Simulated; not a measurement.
Ag: several calculations on one system

## 1. Relaxation

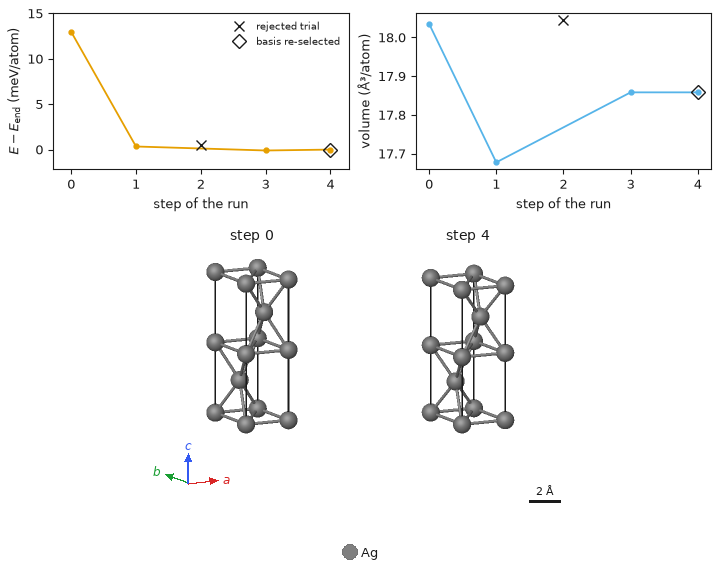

First and last geometry of a relaxation of crystalline Ag (set up in P6_3/mmc), with the history of the run. Style: ball-and-stick. Shown: the cell of the calculation, from a free direction.

Computed with an electronic-structure code, DFT PBE, scalar-relativistic, plane waves, PAW.

The input:
```yaml
crystal:
  lattice:
    - [2.8862, 0.0, 0.0]
    - [-1.4431, 2.4995225204, 0.0]
    - [0.0, 0.0, 10.0]
  atoms:
    - { symbol: Ag, position: [0.3333333333, 0.6666666667, 0.25] }
    - { symbol: Ag, position: [0.6666666667, 0.3333333333, 0.75] }
    - { symbol: Ag, position: [0.0, 0.0, 0.0] }
    - { symbol: Ag, position: [0.0, 0.0, 0.5] }
basis:
  ecutwfc: 420
kpoints:
  mp_grid: { grid: [18, 18, 4] }
hamiltonian:
  xc: pbe
scf:
  occupations: { method: gaussian, width: 0.1 }
output:
  forces: true
  stress: true
  eigenvalues: true
relax:
  adjacent_minimum: "off"
  f_tol: 0.005
  max_steps: 80
  cell: { stress_tol: 0.05 }
```

Run as
```bash
dft run input.yaml --threads 1 --pin off --max-ram 2560MiB --backend cpu --events-out ev --progress --plain --runs-dir out
```

> Read the history and describe the run.

It converged. After 2 accepted moves (4 points after the start) the energy has fallen by 13.0 meV per atom. All forces vanish by symmetry, so only the cell relaxes. Pressure: −0.34 GPa at the start and −0.03 GPa at the end. The line search rejected the trial step at point 2 of the run, counted from 0. The SCF was repeated once at an unchanged geometry on a basis and grid sized afresh for the cell, which shifted the energy by 0.1 meV per atom at most. The atoms keep their places relative to the cell (all moves are under 0.005 Å). The drawn cell changes as follows: a = b 2.886 → 2.937 Å (+1.8 %), c 10.000 → 9.564 Å (−4.4 %); the volume changes by −1.0 %. Near-neighbour distances that change, for instance: Ag1–Ag3 3.004 → 2.931 Å, Ag1–Ag1 2.886 → 2.937 Å. The space group stays P6_3/mmc (No. 194). Cost: 91 s on 1 thread of Arm Neoverse V1 (shared host), peak memory 0.5 GiB.

## 2. Relaxation

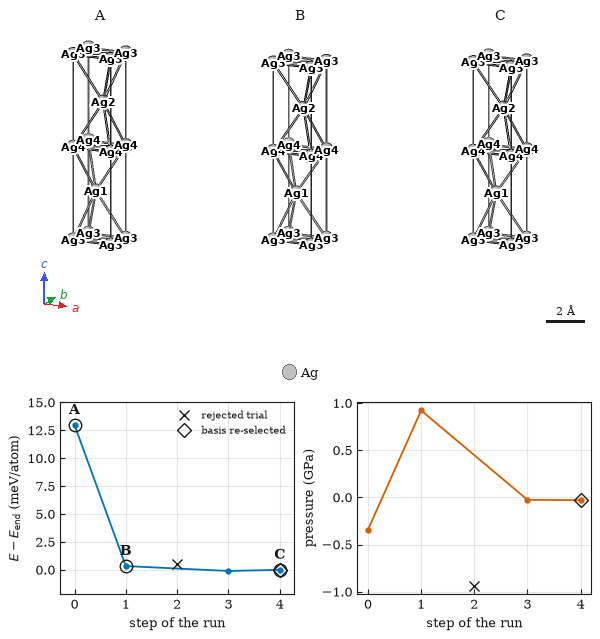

Frames of a relaxation of a crystal of Ag (set up in P6_3/mmc), marked on the history of the run. A ball-and-stick model of the cell of the calculation, seen slightly off an axis.

These are results of DFT PBE, scalar-relativistic, plane waves, PAW; settings changed, not measurements.

Input
```yaml
crystal:
  lattice:
    - [2.8862, 0.0, 0.0]
    - [-1.4431, 2.4995225204, 0.0]
    - [0.0, 0.0, 10.0]
  atoms:
    - { symbol: Ag, position: [0.3333333333, 0.6666666667, 0.25] }
    - { symbol: Ag, position: [0.6666666667, 0.3333333333, 0.75] }
    - { symbol: Ag, position: [0.0, 0.0, 0.0] }
    - { symbol: Ag, position: [0.0, 0.0, 0.5] }
basis:
  ecutwfc: 420
  ecutrho_ratio: 8
kpoints:
  mp_grid: { grid: [18, 18, 4] }
hamiltonian:
  xc: pbe
scf:
  occupations: { method: gaussian, width: 0.1 }
  algorithm: density_mixing
output:
  forces: true
  eigenvalues: true
  stress: true
relax:
  adjacent_minimum: "off"
  f_tol: 0.001
  max_steps: 80
  cell: { stress_tol: 0.05 }
  max_displacement: 0.5
```

Run as
```bash
dft run input.yaml --threads 1 --pin off --max-ram 2560MiB --backend cpu --events-out ev --progress --plain --runs-dir out
```

### Describe the path.

The energy falls by 13.0 meV per atom in 2 accepted moves (4 points after the start). All forces vanish by symmetry, so only the cell relaxes. Pressure: −0.34 GPa at the start and −0.03 GPa at the end. The line search rejected the trial step at point 2 of the run, counted from 0. At 1 point the geometry stayed and the basis and grid were re-selected for the new cell (energy shift of 0.1 meV per atom at most each time). No atom moves by more than 0.005 Å relative to the cell. The volume changes by −1.0 %, with a = b 2.886 → 2.937 Å (+1.8 %), c 10.000 → 9.564 Å (−4.4 %). Among the contacts that change: Ag1–Ag3 3.004 → 2.931 Å, Ag1–Ag1 2.886 → 2.937 Å. The space group stays P6_3/mmc (No. 194). The run took 95 s on 1 thread of Arm Neoverse V1 (shared host), peak memory 0.57 GiB. Energy changes below include the shifts from bases selected anew. From step 0 to 1: volume −2.0 %, energy −12.6 meV per atom. From step 1 to 4: volume +1.0 %, energy −0.3 meV per atom.

```tsv
step	E − E(0), meV/atom	pressure, GPa	volume, Å³/atom	note
0	0.00	-0.34	18.035	
1	-12.64	0.92	17.678	
2	-12.42	-0.93	18.045	rejected
3	-13.08	-0.02	17.858	
4	-12.98	-0.03	17.858	same geometry, new basis
```

## 3. A change

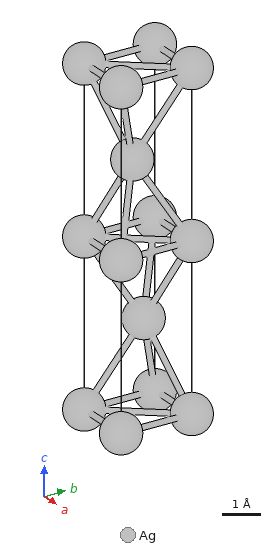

This is crystalline Ag (set up in P6_3/mmc). Style: ball-and-stick. Shown: the cell of the calculation, slightly off an axis.

Level of theory: DFT PBE, scalar-relativistic, plane waves, PAW. Settings: plane-wave cutoff 420 eV; k-point mesh 18 × 18 × 4; occupations gaussian; smearing width 0.1 eV; no spin polarisation.

Change: The volume is changed by −12.0 %. The atoms are relaxed in that cell.

What is the effect?

Answer. Cell: a = b 2.937 → 2.815 Å (−4.1 %), c 9.564 → 9.157 Å (−4.3 %). Volume −12.0 %. The atoms keep their places relative to the cell (all moves are under 0.005 Å). Among the bonded contacts that change: Ag–Ag 2.934 → 2.808 to 2.815 Å. The space group stays P6_3/mmc (No. 194). It costs 96.6 meV per atom. The pressure goes from 0.0 to 16.8 GPa.

The changed structure in the same view:

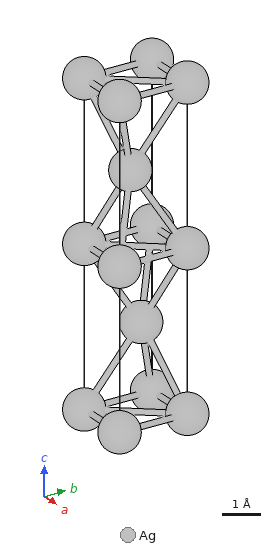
